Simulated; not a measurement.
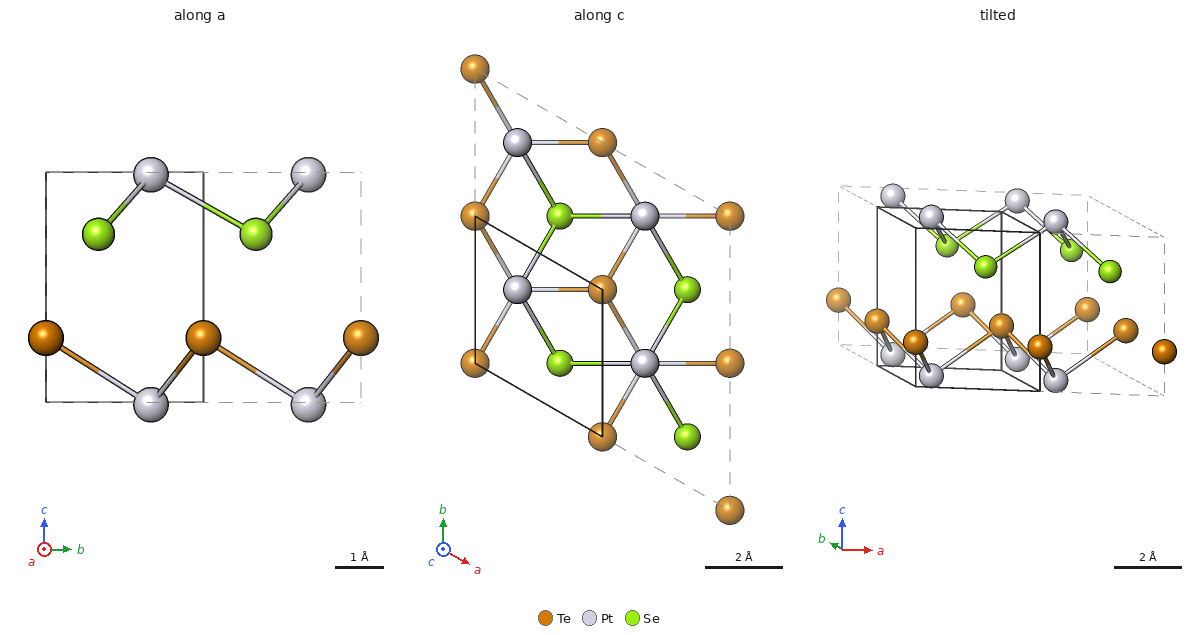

We look at a ball-and-stick model of the crystal along the a axis, along the c axis and slightly off an axis. The structure is repeated 2×2×1 times; solid lines mark one conventional unit cell. Cell: a = 3.834 Å, b = 3.834 Å, c = 4.848 Å, α = 90.00°, β = 90.00°, γ = 120.00°.

The material is TePtSe. Space group: P3m1 (No. 156). Lattice: primitive hexagonal. Atoms per cell: 3 (1 Te, 1 Pt, 1 Se). About every Te there are three Pt in a trigonal pyramidal arrangement at about 2.6 Å. Pt is coordinated by three Te and three Se in a distorted octahedral arrangement (about 2.6 Å to Te, 2.5 Å to Se). The coordination shell of Se holds three Pt in a trigonal pyramidal arrangement at about 2.5 Å. The contacts within bonding distance build TePtSe layers parallel to (001).

The initial geometry was a structure listed in the Materials Project. Later steps of the study changed the cell or its atoms. The atoms were relaxed in a fixed cell with DFT PBEsol, scalar-relativistic, plane waves, PAW.

At this level of theory the cell isn't at rest (compressed, at 6 GPa), so its distances can differ from those at equilibrium, the more so the softer the solid.

Timing: the PBEsol relaxation behind this (3 atoms in its input) took 92 s of wall time on one thread (processor not recorded). The program was a development build.
